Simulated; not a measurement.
CaHg: several calculations on one system

### Relaxation

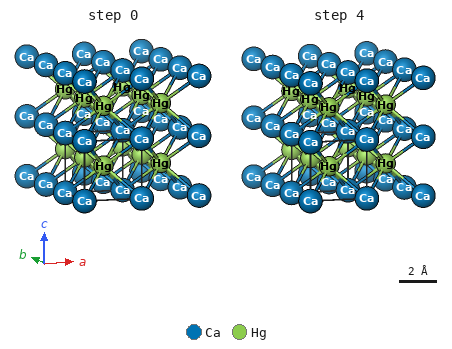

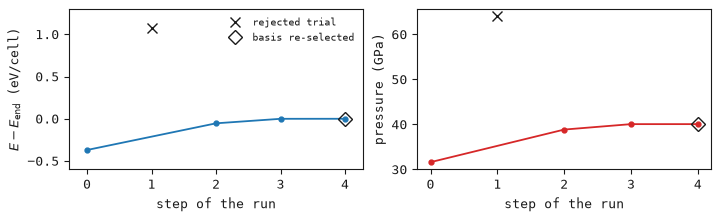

First and last geometry of a relaxation of crystalline CaHg (set up in Pm-3m), with the history of the run. A ball-and-stick model of the cell of the calculation, repeated 2 × 3 × 2 with one cell outlined, seen slightly off an axis.

Case: relaxed at 40 GPa.

All numbers below come from an electronic-structure code, DFT PBEsol, scalar-relativistic, plane waves, PAW.

The input:
```yaml
crystal:
  lattice:
    - [3.3241294212, 0.0, 0.0]
    - [0.0, 3.3241294212, 0.0]
    - [0.0, 0.0, 3.3241294212]
  atoms:
    - { symbol: Ca, position: [0.0, 0.0, 0.0] }
    - { symbol: Hg, position: [0.5, 0.5, 0.5] }
basis:
  ecutwfc: 420
kpoints:
  mp_grid: { grid: [12, 12, 12] }
hamiltonian:
  xc: pbesol
scf:
  occupations: { method: gaussian, width: 0.1 }
output:
  forces: true
  stress: true
  eigenvalues: true
relax:
  adjacent_minimum: "off"
  f_tol: 0.008
  max_steps: 50
  cell: { stress_tol: 0.08, p_target: 40.0 }
```

> Read the history and describe the run.

It converged. The energy rises by 0.370 eV per cell of the calculation in 2 accepted moves (4 points after the start). With the target pressure of 40 GPa, the enthalpy E + pV changes by −44.6 meV per cell of the calculation. All forces vanish by symmetry, so only the cell relaxes. The pressure goes from 31.62 to 40.07 GPa. The line search rejected the trial step at point 1 of the run, counted from 0. At 1 point the geometry stayed and the basis and grid were re-selected for the new cell (energy shift of 0.3 meV per cell of the calculation at most each time). No atom moves by more than 0.005 Å relative to the cell. The drawn cell changes as follows: a = b = c 3.324 → 3.273 Å (−1.5 %); the volume changes by −4.5 %. Near-neighbour distances that change, for instance: Ca1–Ca1 3.324 → 3.273 Å, Ca1–Hg2 2.879 → 2.835 Å. The space group stays Pm-3m (No. 221). The run took roughly 14 core-seconds on a shared host.

### Relaxation

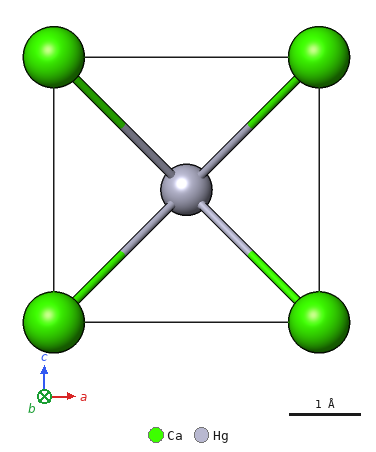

Starting structure of solid CaHg (set up in Pm-3m). A ball-and-stick model of the cell of the calculation, seen along the b axis.

Case: relaxed at -2 GPa.

All numbers below come from an electronic-structure code, DFT PBEsol, scalar-relativistic, plane waves, PAW.

Input file:
```yaml
crystal:
  lattice:
    - [3.7425002395, 0.0, 0.0]
    - [0.0, 3.7425002395, 0.0]
    - [0.0, 0.0, 3.7425002395]
  atoms:
    - { symbol: Ca, position: [0.0, 0.0, 0.0] }
    - { symbol: Hg, position: [0.5, 0.5, 0.5] }
basis:
  ecutwfc: 420
kpoints:
  mp_grid: { grid: [12, 12, 12] }
hamiltonian:
  xc: pbesol
scf:
  occupations: { method: gaussian, width: 0.1 }
output:
  forces: true
  stress: true
  eigenvalues: true
relax:
  adjacent_minimum: "off"
  f_tol: 0.008
  max_steps: 50
  cell: { stress_tol: 0.08, p_target: -2.0 }
```

### What does the optimiser find from here?

No atom moves by more than 0.005 Å relative to the cell. The drawn cell changes as follows: a = b = c 3.743 → 3.786 Å (+1.2 %); the volume changes by +3.5 %. Some distances before and after: Ca1–Hg2 3.241 → 3.279 Å. The space group stays Pm-3m (No. 221). The energy rises by 8.1 meV per atom in 2 accepted moves (3 points after the start). With the target pressure of -2 GPa, the enthalpy E + pV changes by −3.5 meV per atom. All forces vanish by symmetry, so only the cell relaxes. Pressure: −0.76 GPa at the start and −1.99 GPa at the end. At 1 point the geometry stayed and the basis and grid were re-selected for the new cell (energy shift of 0.1 meV per atom at most each time). The run took of the order of 16 core-seconds on a shared host.

After the run, drawn alike:

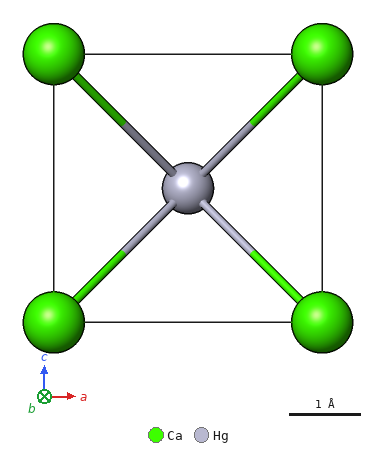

### Series

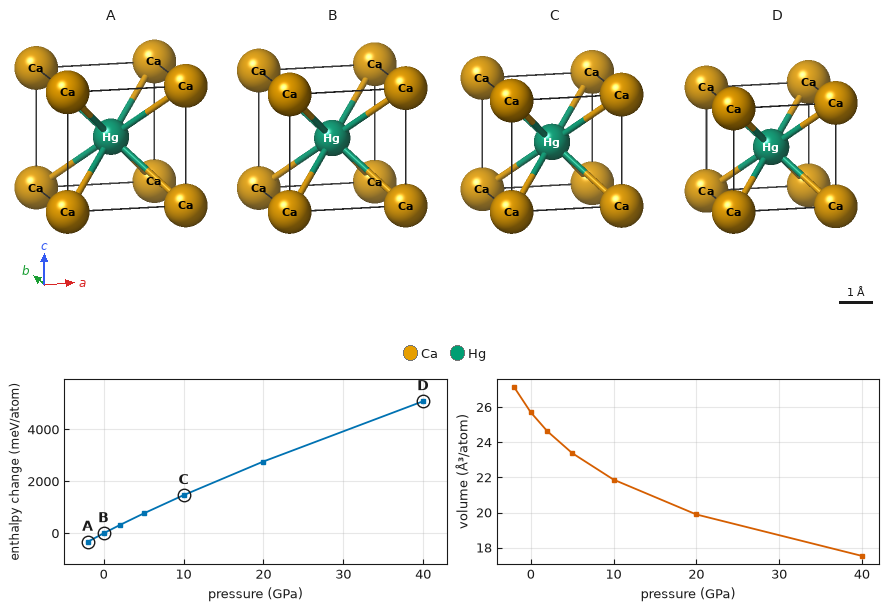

Members of a series of calculations on crystalline CaHg (set up in Pm-3m), marked on the first curve. A ball-and-stick model of the cell of the calculation, seen slightly off an axis.

Method: DFT PBEsol, scalar-relativistic, plane waves, PAW. Set-up: plane-wave cutoff 420 eV; k-point mesh 12 × 12 × 12; occupations gaussian; smearing width 0.1 eV; no spin polarisation.

Q: How does the crystal respond to pressure?

A: The structure is relaxed at several pressures. A (pressure −2.0 GPa): enthalpy change −329 meV/atom, volume 27.14 Å³ per atom. B (pressure 0.0 GPa): enthalpy change 0.0 meV/atom, volume 25.71 Å³ per atom. C (pressure 10.0 GPa): enthalpy change 1467 meV/atom, volume 21.88 Å³ per atom. D (pressure 40.0 GPa): enthalpy change 5088 meV/atom, volume 17.54 Å³ per atom. The rest compares A with D. The volume changes by −35.4 %, with a = b = c 3.786 → 3.273 Å (−13.5 %). Among the bonded contacts that change: Ca–Hg 3.279 → 2.835 Å.
